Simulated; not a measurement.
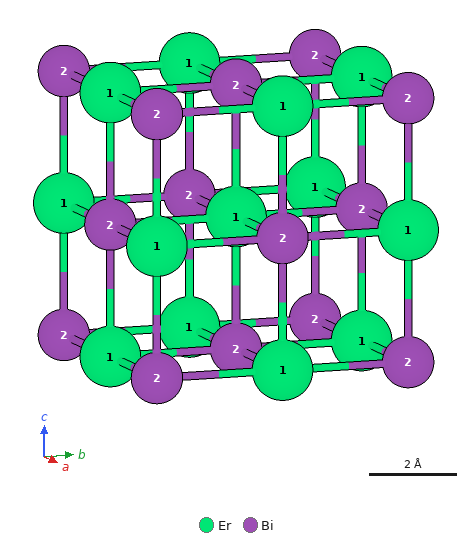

Fig. 1: The structure (ball-and-stick view of the cell 4 times as large as that of the calculation, set on its symmetry axes, seen slightly off an axis; atoms are numbered from 1 in the order of the input). Near neighbours in the crystal (not all of them lie inside the picture): Er has 6 Bi at 3.09 Å; Bi has 6 Er at 3.09 Å.

## Run report: ErBi, single-point calculation (part 1 of 2)

ErBi (Fm-3m, 2 atoms in the cell), computed with DFT, PBE, all-electron LAPW, scalar-relativistic, spin-polarised.

The structure derives from an entry of the Crystallography Open Database. It belongs to a series of runs on one base structure; here: collinear moments without spin-orbit coupling, LAPW. Figures and captions count atoms from 1; the log counts them from 0 in places.

Output
```
Warning: where this run starts from atoms, the 4f shell of Er (site 0, from 0) starts with a moment of 3.00 μB, by Hund's first rule and in the place of the 2.60 μB that the deck gives it, the electrons of either spin spread evenly over its orbitals. The first iterations hold it so, then one of them chooses the order of the orbitals in the run's own bands; that SCF has its whole band count from the start. To start from spheres of the given moment, with no order chosen, type scf.initial_density.shell_occupations: []
settings of this run that can trade accuracy for cost: output.eigenvalues: false. Do not mix this run's numbers with those of runs without the same settings; the input reference describes each key
LAPW: plane waves up to 8.140 Å⁻¹, error target 2.5e-4 eV per atom; small_component_spin mean_spin; Er in spheres of 1.572 Å, 38 of its electrons in bands, Dirac shells []; Bi in spheres of 1.521 Å, 37 of its electrons in bands, Dirac shells [] (how accurate: hamiltonian.pseudopotentials.lapw.basis_error, Limitations)
Engine: dft, aarch64-unknown-linux-gnu
Pseudopotentials: kind: all_electron
Pseudopotential: Er, LAPW, valence charge 38, lapw/all_electron/scalar/gaussian/Er, Koelling and Harmon's equation, gaussian nucleus
Pseudopotential: Bi, LAPW, valence charge 37, lapw/all_electron/scalar/gaussian/Bi, Koelling and Harmon's equation, gaussian nucleus
Functional definition: PBE
  parameter kappa = 0.804
  parameter beta = 0.06672455060314922
  exchange = pbe_x(kappa = kappa, mu = beta*pi^2/3)
  correlation = pbe_c(beta = beta)
Crystal: 2 atoms, lattice volume = 59.179 Å³
Basis set: ecut = 252.42559055137744 eV, 537 PW (Γ), exchange–correlation at level 2
Bands: 47, of which v1, the nominal top of the filled ones, is band 38 counted from 1 (37 counted from 0)
Symmetry: 48 space group operations
Space group: Fm-3m (ITA 225), of the structure as read, at distance tolerance 3.9e-5 Å
Magnetic group: BNS 225.116 (UNI 1618), of the structure as read, at distance tolerance 3.9e-5 Å
k-points: 20 of 343
Non-local potential: Er, projectors of the file, none
Non-local potential: Bi, projectors of the file, none
Initial density: superposition of atomic densities (chi_scale 0.1, normalization cell, long waves kept (reshape's long-wave potential 0.00 eV rms))
Initial wavefunctions: plane waves of lowest kinetic energy (no species holds an atomic orbital)
Functional: x = pbe(κ = 0.804, μ = 0.2195149727645171), c = pbe(β = 0.06672455060314922)
iter 1 solved again at ethr=8.76e-3 eV; its pass at ethr=1.00e-1 eV (dr2=6.57e0 eV) is discarded
SCF iter   1: F=—  HF=-941775.270818 eV  |F-HF|=—  |Δ(HF+E_count)|=         —  Δρ=8.73e-3 (↑8.73e-3 ↓6.42e-3)  dr2=1.87e-1  dr2_m=6.34e-3  M=2.810 μB ∫|m|=2.810 μB  β_m=0.30  ethr=8.76e-3  ⟨swp⟩=2.0  Hψ=11160  notcnv=0
preconditioner: auto → Kerker (q_TF=auto, 2.838 Å⁻¹)  [metal: Δε(μ)=0.079 eV  Ē_g=16.958 eV  σ=0.100 eV  W_gap=0.19  n_scr=14 (ndim 8)  ℏωp=28.6 eV  f_vac=0.047  D(μ)=2.76/eV (n_scr^D=26)]
spin=Collinear: Kerker preconditioning applied to the charge; magnetization (m = ρ↑ − ρ↓) channel mixes plain (no charge-response kernel on spin).
SCF iter   2: F=—  HF=-941773.197267 eV  |F-HF|=—  |Δ(HF+E_count)|=    2.07e0  Δρ=7.95e-3 (↑7.95e-3 ↓5.90e-3)  dr2=2.09e-1  dr2_m=2.66e-3  M=2.822 μB ∫|m|=2.822 μB  β_m=0.43  ethr=2.50e-4  ⟨swp⟩=2.0  Hψ=5570  notcnv=0
SCF iter   3: F=—  HF=-941773.758649 eV  |F-HF|=—  |Δ(HF+E_count)|=   5.61e-1  Δρ=5.89e-3 (↑5.89e-3 ↓4.37e-3)  dr2=1.12e-1  dr2_m=2.09e-3  M=2.789 μB ∫|m|=2.789 μB  β_m=0.43  ethr=2.50e-4  ⟨swp⟩=2.0  Hψ=5532  notcnv=0
SCF iter   4: F=—  HF=-941773.025777 eV  |F-HF|=—  |Δ(HF+E_count)|=   7.33e-1  Δρ=2.64e-3 (↑2.64e-3 ↓2.19e-3)  dr2=2.11e-2  dr2_m=8.56e-4  M=2.738 μB ∫|m|=2.738 μB  β_m=0.76  ethr=1.50e-4  ⟨swp⟩=2.0  Hψ=5012  notcnv=0
SCF iter   5: F=—  HF=-941772.765578 eV  |F-HF|=—  |Δ(HF+E_count)|=   2.60e-1  Δρ=1.86e-3 (↑8.47e-4 ↓1.86e-3)  dr2=5.24e-3  dr2_m=3.27e-4  M=2.655 μB ∫|m|=2.655 μB  β_m=0.88  ethr=2.81e-5  ⟨swp⟩=2.0  Hψ=5580  notcnv=0
SCF iter   6: F=—  HF=-941772.396184 eV  |F-HF|=—  |Δ(HF+E_count)|=         —  Δρ=1.11e-3 (↑9.58e-4 ↓1.11e-3)  dr2=3.71e-3  dr2_m=1.27e-4  M=2.629 μB ∫|m|=2.634 μB  β_m=0.88  ethr=6.99e-6  ⟨swp⟩=3.0  Hψ=5970  notcnv=0
Mixer restart at iter 6: flushing history
SCF iter   7: F=—  HF=-941772.691482 eV  |F-HF|=—  |Δ(HF+E_count)|=         —  Δρ=4.18e-3 (↑1.26e-3 ↓4.18e-3)  dr2=2.26e-2  dr2_m=2.81e-3  M=2.762 μB ∫|m|=2.767 μB  β_m=0.88  ethr=4.95e-6  ⟨swp⟩=2.8  Hψ=5722  notcnv=0
Mixer restart at iter 7: flushing history
SCF iter   8: F=—  HF=-941772.909446 eV  |F-HF|=—  |Δ(HF+E_count)|=         —  Δρ=4.72e-3 (↑2.42e-3 ↓4.72e-3)  dr2=5.99e-2  dr2_m=1.54e-3  M=2.628 μB ∫|m|=2.634 μB  β_m=0.88  ethr=4.95e-6  ⟨swp⟩=3.0  Hψ=6444  notcnv=0
Mixer restart at iter 8: flushing history
SCF iter   9: F=—  HF=-941774.527498 eV  |F-HF|=—  |Δ(HF+E_count)|=    1.62e0  Δρ=7.36e-3 (↑5.04e-3 ↓7.36e-3)  dr2=1.91e-1  dr2_m=1.57e-3  M=2.768 μB ∫|m|=2.777 μB  β_m=0.53  ethr=4.95e-6  ⟨swp⟩=4.0  Hψ=6912  notcnv=0  recentre
SCF iter  10: F=—  HF=-941772.682880 eV  |F-HF|=—  |Δ(HF+E_count)|=    1.84e0  Δρ=6.08e-4 (↑2.90e-4 ↓6.08e-4)  dr2=9.69e-4  dr2_m=2.50e-5  M=2.678 μB ∫|m|=2.684 μB  β_m=0.55  ethr=4.95e-6  ⟨swp⟩=3.4  Hψ=6554  notcnv=0
iter 11 solved again at ethr=1.01e-7 eV; its pass at ethr=1.29e-6 eV (dr2=7.57e-5 eV) is discarded
SCF iter  11: F=—  HF=-941772.713483 eV  |F-HF|=—  |Δ(HF+E_count)|=         —  Δρ=2.08e-4 (↑8.79e-5 ↓2.08e-4)  dr2=7.57e-5  dr2_m=6.13e-6  M=2.680 μB ∫|m|=2.686 μB  β_m=0.77  ethr=1.01e-7  ⟨swp⟩=2.0  Hψ=9727  notcnv=0
the basis was enlarged: its passes take 7.0 MiB over the memory plan, 4 of 4 planned eigensolver slots
SCF iter  12: F=—  HF=-941772.717439 eV  |F-HF|=—  |Δ(HF+E_count)|=   3.96e-3  Δρ=2.29e-4 (↑9.27e-5 ↓2.29e-4)  dr2=7.16e-5  dr2_m=9.76e-6  M=2.673 μB ∫|m|=2.679 μB  β_m=0.82  ethr=1.01e-7  ⟨swp⟩=3.0  Hψ=5923  notcnv=0
SCF iter  13: F=—  HF=-941772.718287 eV  |F-HF|=—  |Δ(HF+E_count)|=   8.48e-4  Δρ=1.83e-4 (↑7.29e-5 ↓1.83e-4)  dr2=6.48e-5  dr2_m=4.92e-6  M=2.665 μB ∫|m|=2.671 μB  β_m=0.91  ethr=9.55e-8  ⟨swp⟩=3.0  Hψ=5888  notcnv=0
SCF iter  14: F=—  HF=-941772.718552 eV  |F-HF|=—  |Δ(HF+E_count)|=   2.65e-4  Δρ=1.51e-4 (↑5.04e-5 ↓1.51e-4)  dr2=4.02e-5  dr2_m=3.40e-6  M=2.666 μB ∫|m|=2.672 μB  β_m=0.95  ethr=8.65e-8  ⟨swp⟩=2.1  Hψ=5601  notcnv=0
SCF iter  15: F=—  HF=-941772.718650 eV  |F-HF|=—  |Δ(HF+E_count)|=   9.84e-5  Δρ=3.35e-5 (↑3.35e-5 ↓2.82e-5)  dr2=5.94e-6  dr2_m=2.06e-8  M=2.660 μB ∫|m|=2.667 μB  β_m=0.95  ethr=5.36e-8  ⟨swp⟩=2.9  Hψ=5659  notcnv=0
SCF iter  16: F=—  HF=-941772.718659 eV  |F-HF|=—  |Δ(HF+E_count)|=   9.26e-6  Δρ=2.34e-5 (↑2.34e-5 ↓1.31e-5)  dr2=1.63e-6  dr2_m=4.98e-8  M=2.661 μB ∫|m|=2.668 μB  β_m=0.97  ethr=7.92e-9  ⟨swp⟩=2.0  Hψ=5597  notcnv=0
SCF iter  17: F=—  HF=-941772.718673 eV  |F-HF|=—  |Δ(HF+E_count)|=   1.38e-5  Δρ=7.99e-6 (↑7.99e-6 ↓5.30e-6)  dr2=1.33e-7  dr2_m=9.29e-9  M=2.662 μB ∫|m|=2.668 μB  β_m=0.88  ethr=2.17e-9  ⟨swp⟩=2.0  Hψ=5597  notcnv=0
SCF iter  18: F=—  HF=-941772.718673 eV  |F-HF|=—  |Δ(HF+E_count)|=   2.21e-7  Δρ=7.36e-6 (↑3.19e-6 ↓7.36e-6)  dr2=1.18e-7  dr2_m=6.67e-9  M=2.663 μB ∫|m|=2.669 μB  β_m=0.83  ethr=1.77e-10  ⟨swp⟩=3.0  Hψ=6010  notcnv=0
SCF iter  19: F=—  HF=-941772.718675 eV  |F-HF|=—  |Δ(HF+E_count)|=   1.31e-6  Δρ=1.41e-6 (↑1.27e-6 ↓1.41e-6)  dr2=6.63e-9  dr2_m=2.79e-11  M=2.662 μB ∫|m|=2.669 μB  β_m=0.63  ethr=1.57e-10  ⟨swp⟩=3.0  Hψ=5863  notcnv=0
SCF iter  20: F=—  HF=-941772.718675 eV  |F-HF|=—  |Δ(HF+E_count)|=   5.65e-8  Δρ=1.18e-6 (↑6.24e-7 ↓1.18e-6)  dr2=2.59e-9  dr2_m=1.80e-10  M=2.662 μB ∫|m|=2.669 μB  β_m=0.79  ethr=9.81e-12 (applied; sched 8.84e-12)  ⟨swp⟩=3.0  Hψ=5842  notcnv=0
SCF iter  21: F=—  HF=-941772.718675 eV  |F-HF|=—  |Δ(HF+E_count)|=   4.58e-8  Δρ=2.76e-7 (↑2.00e-7 ↓2.76e-7)  dr2=2.07e-10  dr2_m=5.29e-12  M=2.662 μB ∫|m|=2.669 μB  β_m=0.89  ethr=9.36e-12 (applied; sched 3.45e-12)  ⟨swp⟩=2.1  Hψ=5601  notcnv=0
SCF iter  22: F=—  HF=-941772.718675 eV  |F-HF|=—  |Δ(HF+E_count)|=   1.28e-9  Δρ=2.44e-7 (↑1.01e-7 ↓2.44e-7)  dr2=1.06e-10  dr2_m=7.71e-12  M=2.662 μB ∫|m|=2.669 μB  β_m=0.95  ethr=9.36e-12 (applied; sched 1.00e-12)  ⟨swp⟩=2.0  Hψ=5597  notcnv=0
SCF iter  23: F=-941772.718675 eV  HF=-941772.718675 eV  |F-HF|=9.31e-10  |Δ(HF+E_count)|=  9.31e-10  Δρ=1.85e-7 (↑7.44e-8 ↓1.85e-7)  dr2=6.19e-11  dr2_m=4.94e-12  M=2.662 μB ∫|m|=2.669 μB  ethr=9.36e-12 (applied; sched 1.00e-12)  ⟨swp⟩=2.0  Hψ=5597  notcnv=0
SCF 1 converged in 23 iterations: F = -941772.718675 eV  dr2 = 6.19e-11
Symmetry: 12 space group operations
k-points: 44 of 343
iter 1 solved again at ethr=8.76e-3 eV; its pass at ethr=1.00e-1 eV (dr2=6.57e0 eV) is discarded
```

Timing: the run behind this (2 atoms in its input) took 74 s (wall time) on 4 threads of Arm Neoverse V1, with a peak memory of 0.8 GiB. The command was `dft run input.yaml --threads 4 --pin off --max-ram 7168MiB --backend cpu --events-out ev --progress --plain --runs-dir out`. The host was shared, and the program was a development build.
